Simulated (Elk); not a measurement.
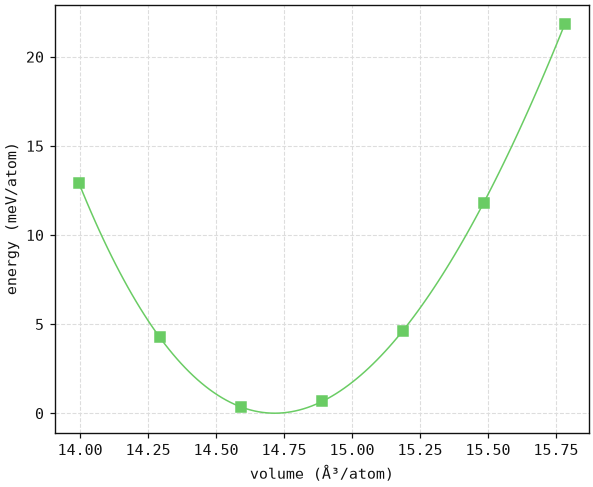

The figure shows the energy against volume for Ag₂O, space group P-3m1 (No. 164).

The given structure:
```cif
data_structure
_symmetry_space_group_name_H-M 'P 1'
_symmetry_Int_Tables_number 1
_cell_length_a 3.2155
_cell_length_b 3.2155
_cell_length_c 4.9885
_cell_angle_alpha 90.000
_cell_angle_beta 90.000
_cell_angle_gamma 120.000
_cell_volume 44.67
loop_
_atom_site_label
_atom_site_type_symbol
_atom_site_fract_x
_atom_site_fract_y
_atom_site_fract_z
_atom_site_occupancy
Ag1 Ag 0.33333 0.66667 0.71262 1
Ag2 Ag 0.66667 0.33333 0.28738 1
O1 O 0.00000 0.00000 0.00000 1
```

How it was computed, with Elk 11.2.3 (patched build): all-electron LAPW DFT, no spin polarisation; energies at scaled volumes of the given cell, shape and fractions fixed, counted from the fit's minimum, third-order Birch-Murnaghan fit. Level: PBE.

k mesh 10×10×6; occupations Fermi–Dirac; smearing width 0.05 eV; potentials APW+lo converged; program settings rgkmax 10.

What equilibrium volume and bulk modulus follow from the curve?

Answer. A third-order Birch–Murnaghan fit gives V0 = 14.72 Å³/atom, B0 = 105 GPa and B′ = 5.5.

Keep in mind: shape and atomic fractions are frozen while scaling, which makes layered, chain and framework solids too stiff.

The PBE equation of state behind this (3 atoms in its input) needed 13 min of wall time on 4 threads of Arm Neoverse V2. The command was `OMP_NUM_THREADS=4 elk`. The host was shared with other jobs, which can slow a run.
